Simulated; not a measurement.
The coordinates of a crystal:

```
Ge Sb Te
1.0
    13.67827    0.00000    0.00000
     0.00000    6.13201    0.00000
    -6.83098    0.00000    6.84761
Ge Sb Te
4 4 10
Direct
  0.99734 0.50000 0.01104
  0.78429 0.50000 0.18783
  0.49734 0.00000 0.01104
  0.28429 0.00000 0.18783
  0.11187 0.00000 0.41735
  0.90171 0.00000 0.58787
  0.61187 0.50000 0.41735
  0.40171 0.50000 0.58787
  0.89996 0.50000 0.59712
  0.20652 0.00000 0.80980
  0.50832 0.50000 0.00643
  0.79529 0.00000 0.19611
  0.09470 0.50000 0.38643
  0.39996 0.00000 0.59712
  0.70652 0.50000 0.80980
  0.00832 0.00000 0.00643
  0.29529 0.50000 0.19611
  0.59470 0.00000 0.38643
```

Question: Describe what this structure looks like.

Answer: The structure is one of Ge$_{2}$Sb$_{2}$Te$_{5}$. The symmetry is that of Cm (No. 8), on a base-centred monoclinic lattice. The cell comprises 2 formula units: 4 Ge, 4 Sb, 10 Te. About every Ge there are six Te in a distorted octahedral arrangement at 2.82 to 3.20 Å. Around each Sb lie six Te in a distorted octahedral arrangement at 2.95 to 3.20 Å. Taking every contact within bonding distance, one finds Te 4 to 5 (mean 4.8). The bonds build a three-dimensional framework.

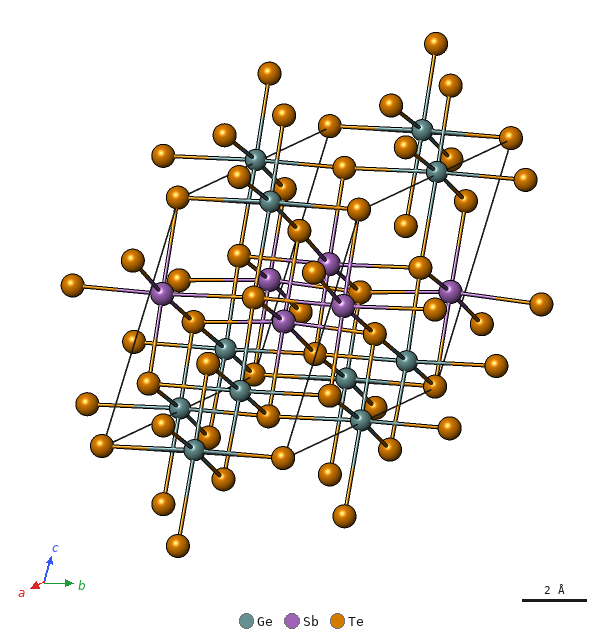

Structure drawing (ball-and-stick), viewed slightly off an axis. The wireframe shows the conventional unit cell. A few atoms beyond the faces are included.

It goes back to a structure listed in the Materials Project. Earlier steps of the study, as a rule a relaxation of our own, may have changed the cell and positions, so they can lie some per cent off the listed ones. It was set up as input for a calculation with the program.
